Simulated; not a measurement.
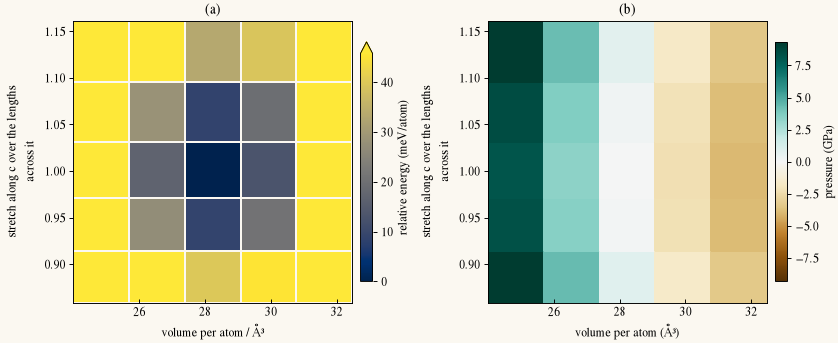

InSb (Imm2, No. 44; 2 atoms in the cell). The energy is mapped over volume and the cell's shape. Coordinates scanned: (1) volume per atom; (2) stretch along c over the lengths across it, relative to the relaxed cell. Nothing is relaxed (fractional coordinates fixed). The scan uses a 5 × 5 grid. Points are written as (first, second). All energies are given in meV/atom relative to the lowest grid point. The calculation used DFT PBE, scalar-relativistic, plane waves, PAW. Settings: cutoff 420 eV, k-mesh 18×18×18, gaussian smearing 0.15 eV, no spin polarisation.

Panel (a) is the energy; panel (b) is the computed pressure, in GPa.

Drawn: one coloured cell a grid point, one colour for all values above the top of the scale.

Q: How does the pressure vary over the map, and what is it at the lowest grid point?

A: It runs from −4.0 GPa at (31.63 Å³, 1.000) to 9.3 GPa at (24.85 Å³, 0.886). At the lowest grid point, (28.24 Å³, 1.000), it is 0.0 GPa. The pressure is minus the slope of the energy with volume, so it vanishes at the true minimum, which need not be a grid point.

PAW datasets: the set soft_1.

The run behind this (2 atoms in its input) took 29 min of wall time on 2 threads of Arm Neoverse N1. Launch command: `dft run input.yaml --threads 2 --pin off --max-ram 4096MiB --backend cpu --events-out ev --progress --plain --runs-dir out`. The host was shared with other jobs. The program was a development build.
